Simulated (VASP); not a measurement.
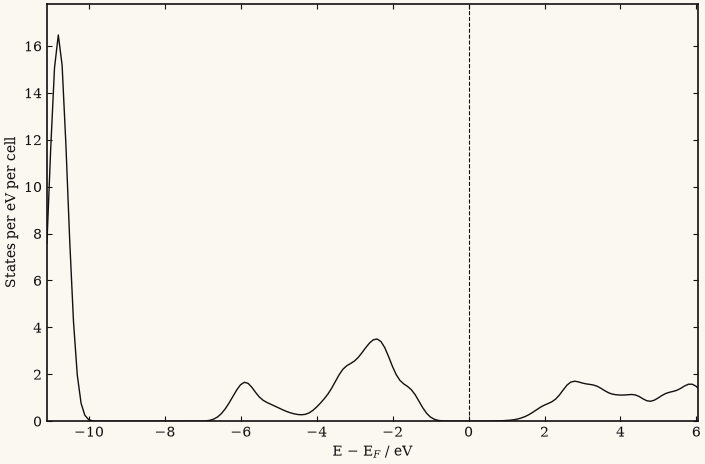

Density of states. Energies are counted from the Fermi level, put mid-gap where there is a gap. The DOS curve is built from the levels of the k mesh with Gaussians 0.55 eV wide, which also blur the band edges; ripples of that width can come from the mesh.

Structure: CsCl-type TlCl, space group Pm-3m, 2 atoms in the cell; cubic a = 3.834 Å.

Computed with VASP: PBE, VASP PAW PBE potentials, release 64 (Tl_d, Cl), no spin polarisation, no spin-orbit coupling, 8×8×8 k mesh, 520 eV cutoff, Gaussian smearing of 0.02 eV.

> Metal or insulator, going by the density of states?

There is a gap; over the k points computed it is 2.08 eV (direct to within 0.02 eV).

Spin-orbit coupling is left out, which matters for Tl.

The PBE band structure behind this (2 atoms in its input) took 56 s of wall time on one MPI rank of Intel Xeon Platinum 8259CL (Skylake/Cascade Lake). Command: `mpirun -np 1 vasp_std > vasp.out`. The host was shared with other jobs, which can slow a run.
